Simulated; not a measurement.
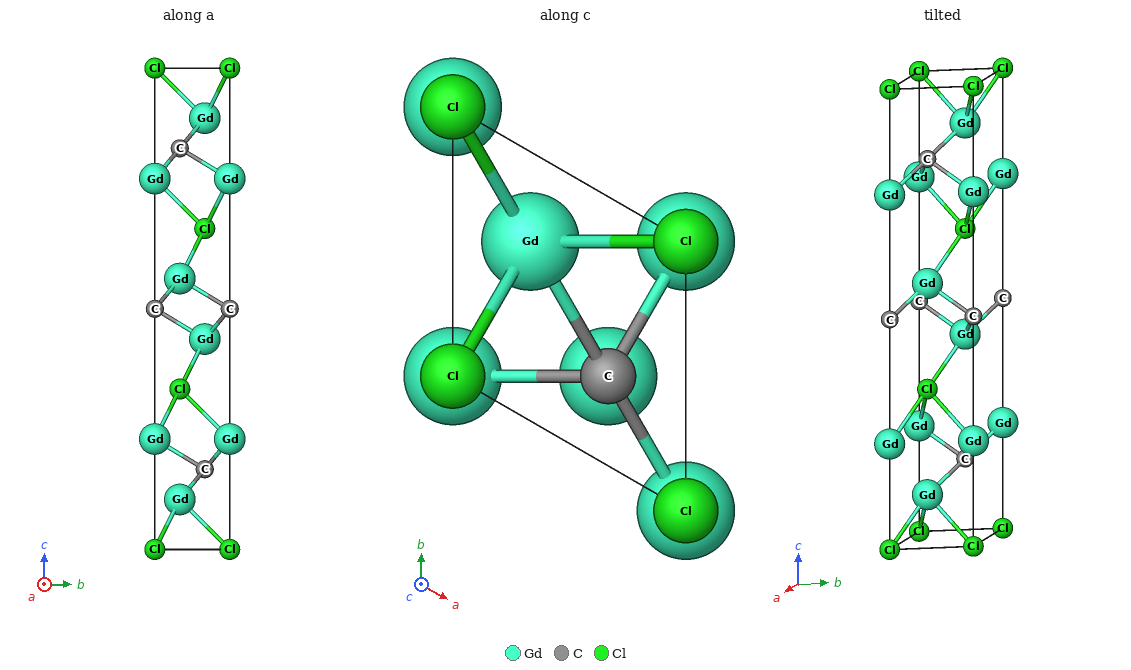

Structure drawing (ball-and-stick), viewed along the a axis, along the c axis and slightly off an axis. Lines trace the edges of the conventional unit cell.

Describe the arrangement of the atoms.

The solid is Gd₂CCl. The structure has R-3m (No. 166) symmetry and a rhombohedral (trigonal R) lattice. Cell content 6 Gd, 3 C, 3 Cl; Z = 3. The coordination shell of Gd holds three C and three Cl in a distorted octahedral arrangement. Each C has six Gd in a distorted octahedral arrangement. About every Cl there are six Gd in a distorted octahedral arrangement. The bonds build a three-dimensional framework.

The model was built from a structure listed in the Materials Project. The cell was then strained or its atoms displaced on purpose. The program was used for an electronic-structure calculation on it.

At this level of theory the cell isn't at rest (stretched, at -11 GPa and force components up to 1.2 eV/Å), so its distances can differ from those at equilibrium, the more so the softer the solid.

The run behind this (4 atoms in its input) needed 79 s (wall time) on 2 threads of Intel Xeon 6975P-C (Granite Rapids), with a peak memory of 1.4 GiB. The host was shared with other jobs. The program was a development build.
